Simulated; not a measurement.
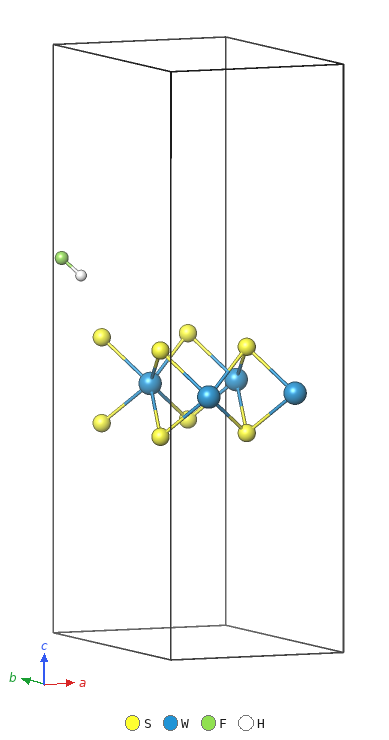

The crystal in a ball-and-stick representation, seen from the side at a slight tilt. The simulation cell is drawn as a box. Finite groups of bonded atoms are drawn whole.

HW4S8F, a = 6.31 Å, b = 6.31 Å, c = 21.54 Å, α = 90.00°, β = 90.00°, γ = 120.00°.

Level of theory: DFT PBE+D3(BJ), scalar-relativistic, plane waves, PAW. Settings were an energy cutoff of 420 eV, a 3×3×1 k-point grid, Gaussian smearing of 0.05 eV, no spin polarisation.

### Does it come out as a metal, or with a gap?

A semiconductor at this level, with a gap of 1.92 eV on the k-mesh (the true edges may lie between mesh points, so the gap can be somewhat smaller).

The structure comes from a structure based on an entry of the Crystallography Open Database, from which, or from its relaxed cell, a slab was cut and an adsorbate added. Earlier steps of the study may have refined or changed the cell and positions. A calculation with the program used it as input.

The PBE+D3(BJ) single point behind this (14 atoms in its input) took 11 s on 2 threads of Intel Xeon Platinum 8488C (Sapphire Rapids), with a peak memory of 1.1 GiB. The host was shared, so the time is rough. The program was a development build.
